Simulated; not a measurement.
# A series of single points on SnO2

System: SnO2 (C2/m, 3 atoms in the cell).
Method: DFT LDA, scalar-relativistic, plane waves, PAW, no spin polarisation.

The 5 runs differ only in the geometry, by a strain of the cell at fixed fractional positions. Against run 3, the strain is εyy = η. The structure derives from a Materials Project entry.

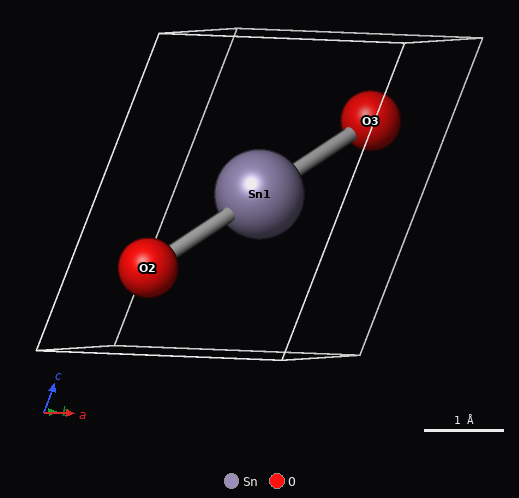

Figure 1. The structure of run 3 (ball-and-stick view of the reduced cell, seen at an oblique angle; atoms are numbered from 1 in the order of the input).

## Input of run 3
```yaml
crystal:
  lattice:
    - [1.6039156916, 0.9445415794, 4.0813809037]
    - [-1.6039156916, 0.9445415794, 4.0813809037]
    - [0.0, -1.8890831589, 4.0813809037]
  atoms:
    - { symbol: Sn, position: [0.5, 0.5, 0.5] }
    - { symbol: O, position: [0.2451905456, 0.2451905456, 0.2451905456] }
    - { symbol: O, position: [0.7548094544, 0.7548094544, 0.7548094544] }
basis:
  ecutwfc: 420
kpoints:
  mp_grid: { grid: [12, 12, 12] }
hamiltonian:
  xc: lda
scf:
  occupations: { method: gaussian, width: 0.05 }
output:
  forces: true
  stress: true
  eigenvalues: true
```

Command:
```bash
dft run input.yaml --threads 1 --pin off --max-ram 2560MiB --backend cpu --events-out ev --progress --plain --runs-dir out
```

Run 2 differs from it as follows:
```diff
-    - [1.6039156916, 0.9445415794, 4.0813809037]
-    - [-1.6039156916, 0.9445415794, 4.0813809037]
-    - [0.0, -1.8890831589, 4.0813809037]
+    - [1.6039156916, 0.9075007332, 4.0813809037]
+    - [-1.6039156916, 0.9075007332, 4.0813809037]
+    - [0.0, -1.8150014664, 4.0813809037]
```

## Results, with one run withheld

```csv
run,strain parameter η (%),"free energy per atom, from the lowest run given (meV)",pressure (GPa),gap on the mesh (eV)
1,−4.9020,8.89,7.59,1.91
2,−3.9216,?,?,?
3,0.0000,0.00,−4.22,1.32
4,0.9804,6.86,−6.11,1.20
5,1.9608,16.13,−7.86,1.09
```

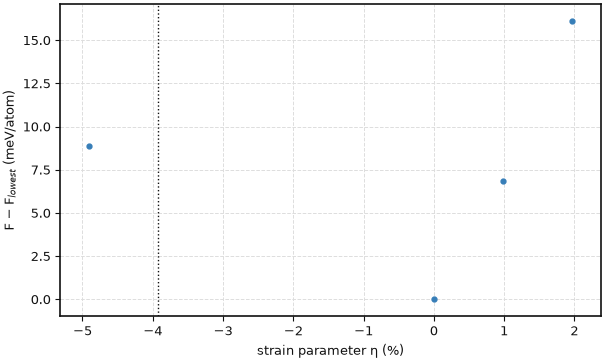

Figure 2. Free energy per atom of the runs given; the dotted line marks run 2.

Fit the runs given and predict run 2.

A quadratic polynomial in the coordinate, fitted to the 4 runs given, misses them by at most 0.13 meV per atom. With x = η + 0.4902, it reads F = −2.196 + 3.9241 x + 1.4588 x² (meV per atom). At run 2 it gives 1.52 meV per atom, and the run itself gives 0.59. The fit has its minimum at η = −1.8352 %. The gap on the mesh goes, without turning, from 1.91 eV in run 1 to 1.09 eV in run 5; run 2 has 1.80 eV. These are gaps of this functional on this mesh, which can miss the band edges; they aren't the measured gap.

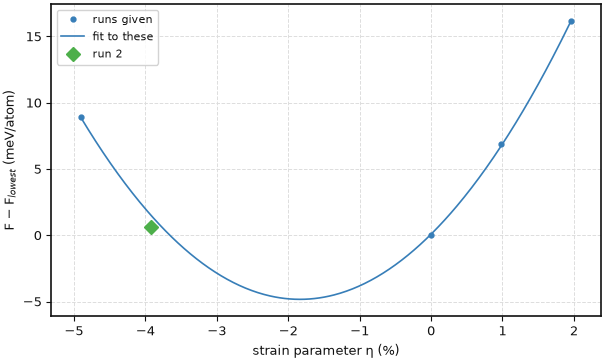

Figure 3. The fit and the withheld run.

## Output, shortened to warnings, some set-up lines, iterations and results (run 2)
```
Basis set: ecut = 420 eV, 689 PW (Γ), FFT grids on a1−a3, a2−a3, a3
Symmetry: 4 space group operations
k-points: 476 of 1728
Initial density: superposition of atomic densities (neutral atoms: chi_scale 0, normalization atom), corrected by the library's trained network
[...]
SCF iter   1: F=—  HF=-6989.630458 eV  |F-HF|=—  |Δ(HF+E_count)|=         —  Δρ=2.03e-2  dr2=1.25e-1  ethr=1.77e-3  ⟨swp⟩=5.8  Hψ=41432  notcnv=0
SCF iter   2: F=—  HF=-6989.600187 eV  |F-HF|=—  |Δ(HF+E_count)|=   3.03e-2  Δρ=1.08e-2  dr2=2.56e-2  ethr=4.82e-4  ⟨swp⟩=2.1  Hψ=16728  notcnv=0
SCF iter   3: F=—  HF=-6989.591879 eV  |F-HF|=—  |Δ(HF+E_count)|=   8.31e-3  Δρ=2.15e-3  dr2=8.53e-4  ethr=9.85e-5  ⟨swp⟩=2.0  Hψ=12920  notcnv=0
SCF iter   4: F=—  HF=-6989.591571 eV  |F-HF|=—  |Δ(HF+E_count)|=   3.08e-4  Δρ=4.98e-4  dr2=3.31e-5  ethr=3.28e-6  ⟨swp⟩=2.9  Hψ=15066  notcnv=0
SCF iter   5: F=—  HF=-6989.591557 eV  |F-HF|=—  |Δ(HF+E_count)|=   1.46e-5  Δρ=3.49e-5  dr2=2.90e-7  ethr=1.27e-7  ⟨swp⟩=2.0  Hψ=11895  notcnv=0
SCF iter   6: F=-6989.591557 eV  HF=-6989.591557 eV  |F-HF|=2.62e-9  |Δ(HF+E_count)|=   1.21e-7  Δρ=9.42e-6  dr2=1.30e-8  ethr=3.85e-10  ⟨swp⟩=5.9  Hψ=38203  notcnv=0
SCF 1 converged in 6 iterations: F = -6989.591557 eV  dr2 = 1.30e-8
SCF converged after 6 iterations
Free energy (F): -6989.591557 eV
Harris-Foulkes:  -6989.591557 eV  (|F-HF|=2.62e-9)
Internal energy: -6989.591557 eV  (E = F + TS)
E sigma→0 (E₀):  -6989.591557 eV
Fermi energy:    9.923503 eV
--- Per-component energies (eV) ---
  E_band       = -64.767315
  E_kinetic    = 541.553002
  E_local      = -1507.309684  (includes V_loc(G=0)·N_el)
  E_nonlocal   = 75.168616
  E_hartree    = 777.365642
  E_xc         = -521.998495
  E_vxc        = -283.406576  (∫ρ·V_xc dr)
  E_paw        = -4300.029153  (= ΣΔE_a)
  E_vpaw       = -445.512184  (= ΣTr[D̂ρ^β])
  E_aug_tail   = 0.004978  (compensation charges beyond the density's cutoff)
  E_ewald      = -2054.965204
  E_core_change = 0.618741  (= ΣΔE_core)
  E_smearing   = -0.000000  (= −TS)
  E_closure    = 0.000000  (closes the sum)
  Σ components = -6989.591557   (vs F -6989.591557, Δ=0.00e0)
--- Forces (eV/Å), atoms counted from 1 ---
  atom   1  Sn     0.00000000     0.00000000     0.00000000
  atom   2  O      0.00000000    -0.05996923     0.21501574
  atom   3  O      0.00000000     0.05996923    -0.21501574
  max |Σ_I F_I| component: 5.55e-17 eV/Å
--- Stress (GPa, compression-positive) ---
        3.373787      -0.000000      -0.000000
       -0.000000       8.600393      -0.123867
       -0.000000      -0.123866       2.639186
  P = ⅓ Tr σ = 4.8711 GPa (48.711 kbar)
```

Timing: 5 timed runs behind this (LDA single point; inputs of 3 atoms) needed 13 to 14 s of wall time each (median 13 s), on one thread of Arm Neoverse V2. The hosts were shared, and the program was a development build.
